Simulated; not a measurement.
System: a (10−1) slab cut from NbAs2 (C2/m), unrelaxed, of composition Nb4As7 (not the bulk's), ended by As planes, 22 atoms in the cell.

```xyz
22
Lattice="3.4105 0.0000 0.0000 0.0000 8.8336 0.0000 0.0000 0.0000 27.6347" Properties=species:S:1:pos:R:3 pbc="T T T"
As    0.0000    6.4687    7.5000
Nb    1.7053    4.4736    8.0413
Nb    1.7053    1.4779    8.6120
As    0.0000    8.3165    9.1533
As    0.0000    3.2322    9.8028
As    1.7053    5.6951   10.5110
As    1.7053    0.6108   11.1604
Nb    0.0000    7.4494   11.7017
Nb    0.0000    4.4537   12.2725
As    1.7053    2.4586   12.8138
As    1.7053    6.2079   13.4632
As    0.0000    8.6709   14.1714
As    0.0000    3.5866   14.8209
Nb    1.7053    1.5915   15.3622
Nb    1.7053    7.4295   15.9329
As    0.0000    5.4344   16.4742
As    0.0000    0.3501   17.1237
As    1.7053    2.8131   17.8319
As    1.7053    6.5624   18.4813
Nb    0.0000    4.5673   19.0226
Nb    0.0000    1.5716   19.5934
As    1.7053    8.4102   20.1347
```

Level of theory: DFT PBE, scalar-relativistic, plane waves, PAW, no spin polarisation, 10×4×1 k mesh, Gaussian smearing of 0.1 eV.

What does the potential across the slab give for the work function?

The work function is 4.27 eV on the top face and 4.26 eV on the bottom face. The two vacuum levels nearly agree, so the slab has next to no dipole along its normal. The outermost atoms are 12.6 Å apart, which leaves 15.0 Å of vacuum in a cell 27.6 Å high.

The atoms aren't at rest in this cell (largest force 1.3 eV/Å), so the relaxed material can differ.

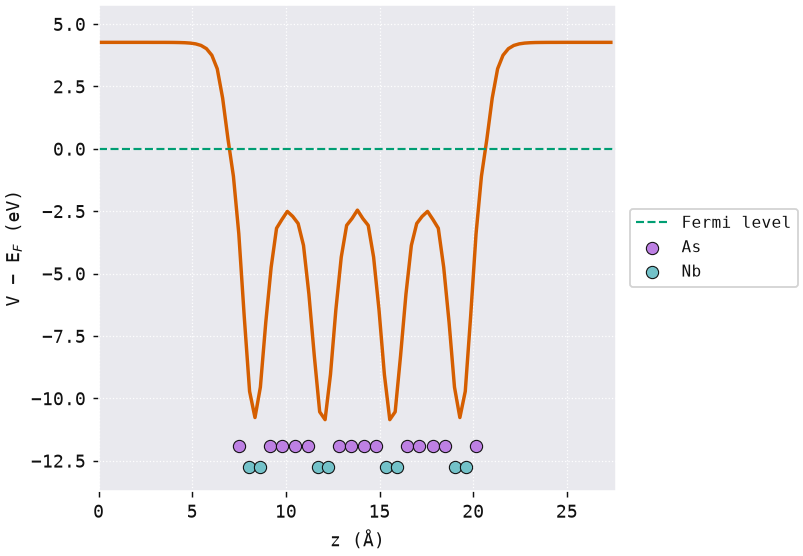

Plane-averaged electrostatic potential energy of an electron across the slab; circles at the bottom mark the heights of the atoms.

Cost: the PBE single point behind this (22 atoms in its input) took 6 min of wall time on 2 threads of Intel Xeon at 2.5 GHz (Skylake/Cascade Lake), with a peak memory of 3 GiB. Command: `dft run input.yaml --threads 2 --pin off --max-ram 5120MiB --backend cpu --events-out ev --progress --plain --runs-dir out`. The host was shared, so the time is rough. The program was a development build.
